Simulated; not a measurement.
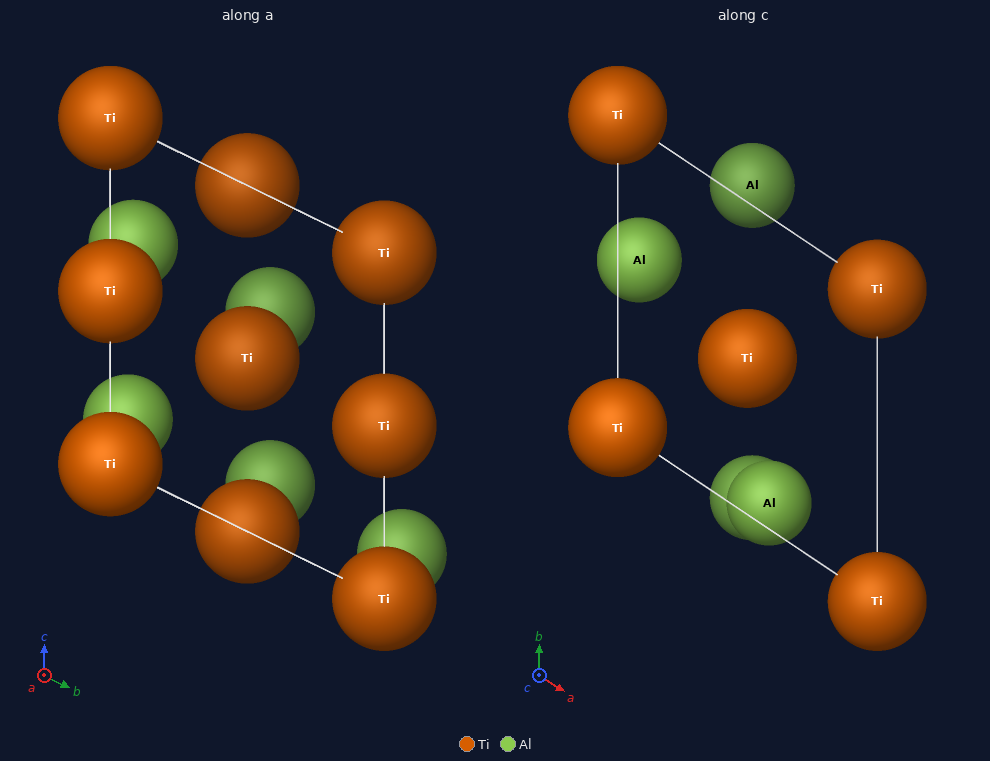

The figure gives a spheres-only picture of the atoms, viewed along the a axis and along the c axis. The frame is the unit cell; atoms at its boundary are shown with their periodic copies.

TiAl, a = 5.43 Å, b = 5.43 Å, c = 5.70 Å, α = 105.21°, β = 105.21°, γ = 116.70°.

The calculation used DFT PBEsol, scalar-relativistic, plane waves, PAW, with a 420 eV plane-wave basis, Brillouin-zone sampling on an 8×8×8 mesh, Gaussian smearing of 0.15 eV, no spin polarisation.

Does it come out as a metal, or with a gap?

No gap: in this calculation bands cross the Fermi level.

State the hydrostatic pressure.

The computed pressure is 1.0 GPa (compressed: it would expand).

The structure was taken from a structure listed in the Materials Project. The cell was then strained or its atoms displaced on purpose. It was run through an electronic-structure code as a DFT input.

At this level of theory the run's own cell isn't at rest (force components up to 1.7 eV/Å), so its distances can differ from those at equilibrium, the more so the softer the solid.

Cost: the PBEsol single point behind this (8 atoms in its input) took 58 s on 2 threads of Arm Neoverse V1, with a peak memory of 1.1 GiB. Command: `dft run input.yaml --threads 2 --pin off --max-ram 5120MiB --backend cpu --events-out ev --progress --plain --runs-dir out`. The host was shared with other jobs. The program was a development build.
